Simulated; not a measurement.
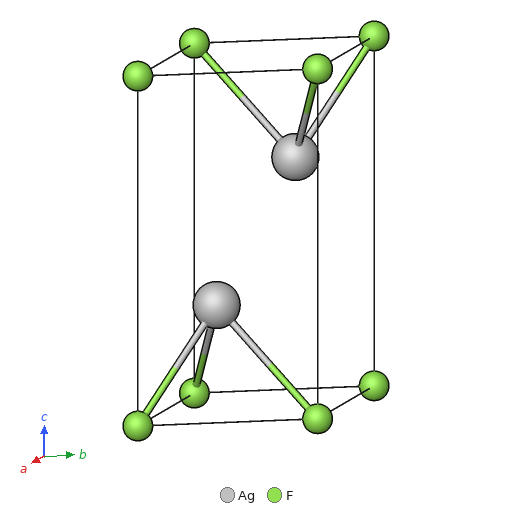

System: Ag₂F, space group P-3m1 (No. 164). The picture shows the cell.

Starting cell:
```yaml
crystal:
  lattice:
    - [2.97963, 0.00000, 0.00000]
    - [-1.48982, 2.58044, 0.00000]
    - [0.00000, 0.00000, 5.77486]
  atoms:
    - { symbol: Ag, position: [0.66667, 0.33333, 0.30755] }
    - { symbol: Ag, position: [0.33333, 0.66667, 0.69245] }
    - { symbol: F, position: [0.00000, 0.00000, 0.00000] }
```

Method: energy, stress and cell of a relaxed crystal along a series of strains, atoms and what the cell freedom names relaxed within the symmetry; stress is positive in compression; plane waves with PAW datasets, Γ-centred k mesh; energies extrapolated to zero smearing. Level: PBE with D3(BJ), no spin polarisation.

```tsv
setting	value
wave cutoff	420 eV
k mesh	18×18×8
occupations	Gaussian
smearing width	0.1 eV
strain kind	uniaxial along c
cell freedom	lengths a and b free, angles held
```

What does the calculation give for the energy change and stress zz against strain? The strain takes the values −4.5, −3.0, −1.5, 0.0, 1.5, 3.0, 4.5 %.

The energy rises on both sides of the starting structure, which is therefore the lowest of these points. The energy change is 12.34 meV/atom at strain −4.5 % and 13.28 meV/atom at 4.5 %; the lowest computed point is at strain 0.0 % (0.00 meV/atom). The stress zz falls from 5.50 GPa at strain −4.5 % to −6.62 GPa at 4.5 %, and changes sign near 0.0 %. The solid is metallic at every point.

| strain (%) | energy change (meV/atom) | stress zz (GPa) |
| --- | --- | --- |
| −4.5 | 12.34 | 5.50 |
| −3.0 | 5.60 | 3.86 |
| −1.5 | 1.42 | 2.02 |
| 0.0 | 0.00 | 0.01 |
| 1.5 | 1.47 | −2.14 |
| 3.0 | 5.89 | −4.37 |
| 4.5 | 13.28 | −6.62 |

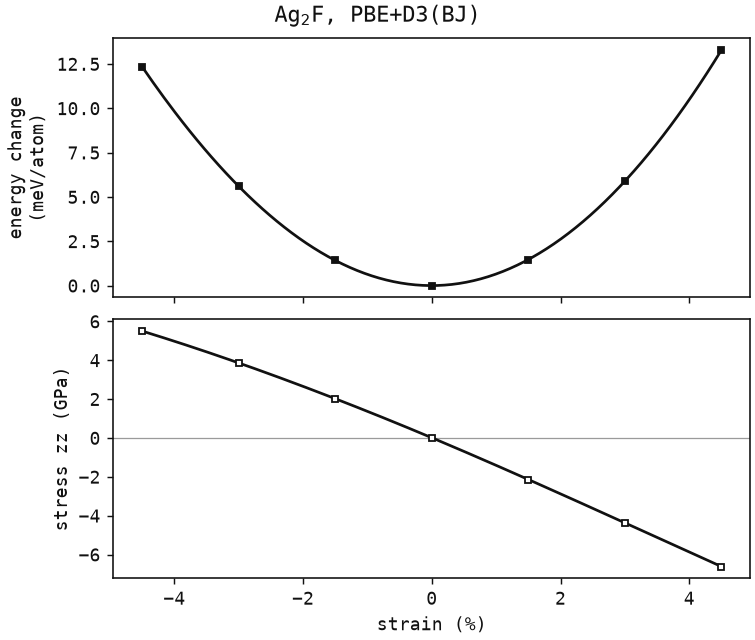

Keep in mind: no spin polarisation, a magnetic state may lie lower; odd electron count without spin.

Wall time of the runs with 3 atoms in the input: PBE+D3(BJ) single point, 4.5 s; PBE+D3(BJ) cell relaxation (6 runs), 80 to 97 s each. They ran on one thread (processor not recorded). Launch command: `dft run input.yaml --threads 1 --pin off --max-ram 1331MiB --backend cpu --events-out ev --progress --plain --runs-dir out`. This isn't a like-for-like benchmark. The program was a development build.
